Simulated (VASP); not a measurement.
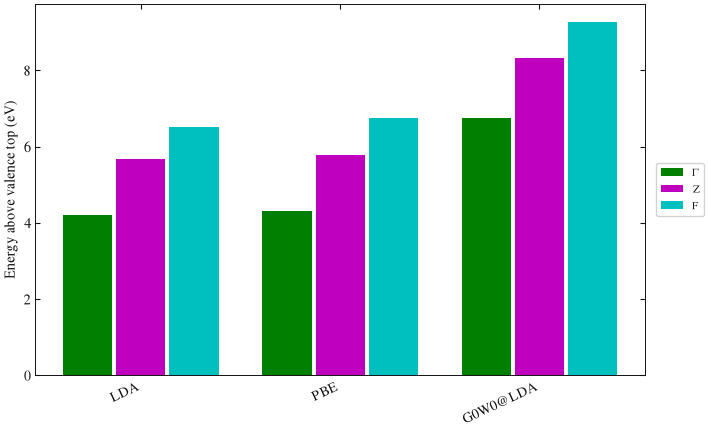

Lowest conduction level at each named k point, counted from the valence-band top at Γ, by several methods on one cell of Al2O3, space group R3m, 5 atoms in the primitive cell; a = 3.002 Å, c = 17.300 Å (hexagonal axes). All runs are without spin-orbit coupling and carry no moments. In reduced coordinates of the cell that was run, Z is (0.5, 0.5, 0.5) and F is (0.5, 0.5, 0). The cell is at 8 GPa in PBE.

Q: Does G0W0@LDA shift these levels rigidly from LDA?

A: The shifts are +2.54 eV at Γ, +2.65 eV at Z and +2.76 eV at F, and at points that aren't plotted +2.78 eV (L): over the named points that both runs hold, a spread of 0.24 eV on a mean of 2.68 eV, so one shift describes them only roughly. Over all 32 corrected points, named or not, the shifts from that run's own start go from +2.54 to +2.92 eV.

Q: How do the methods rank at Γ?

A: From low to high: LDA 4.22, PBE 4.30, G0W0@LDA 6.76 eV.

Q: Do the methods agree on which of these conduction levels is lowest?

A: Yes: all put it at Γ.

| method | program | Γ (eV) | Z (eV) | F (eV) |
| --- | --- | --- | --- | --- |
| LDA | VASP | 4.22 | 5.67 | 6.52 |
| PBE | VASP | 4.30 | 5.78 | 6.76 |
| G0W0@LDA | VASP | 6.76 | 8.32 | 9.28 |

Settings. LDA: VASP PAW LDA potentials, release 64 (Al, O), 10×10×10 k mesh, 520 eV cutoff, Gaussian smearing of 0.02 eV (VASP). PBE: VASP PAW PBE potentials, release 64 (Al, O), 10×10×10 k mesh, 520 eV cutoff, Fermi-Dirac smearing of 0.05 eV (VASP 6.6.1). G0W0@LDA: LDA, VASP PAW LDA potentials, release 64 (Al_GW, O_GW), 6×6×6 k mesh, 500 eV cutoff, Gaussian smearing of 0.01 eV (VASP 6.6.1), G0W0 with GW iterations 1, cutoff of the response function 200 eV, frequency points 50 and empty bands 289.

The usual form of Al2O3 is corundum. LDA, GGA and most meta-GGA functionals understate gaps. G0W0@LDA: bands, screening cutoff and mesh are small and nothing is extrapolated, so the quasiparticle values aren't converged. In reduced coordinates of the cell that was run, L is (0.5, 0, 0). The GW values are at finite bands, cutoffs and mesh, short of the basis limit.

Timing: 3 timed runs behind this (inputs of 5 atoms) took 8 to 52 min of wall time each, on 1 to 4 MPI ranks of various Intel Xeon processors. Of these: PBE single point, 8 min on one MPI rank. Launch command of the longest: `mpirun -np 4 vasp_std > vasp.out`. The hosts were shared with other jobs.
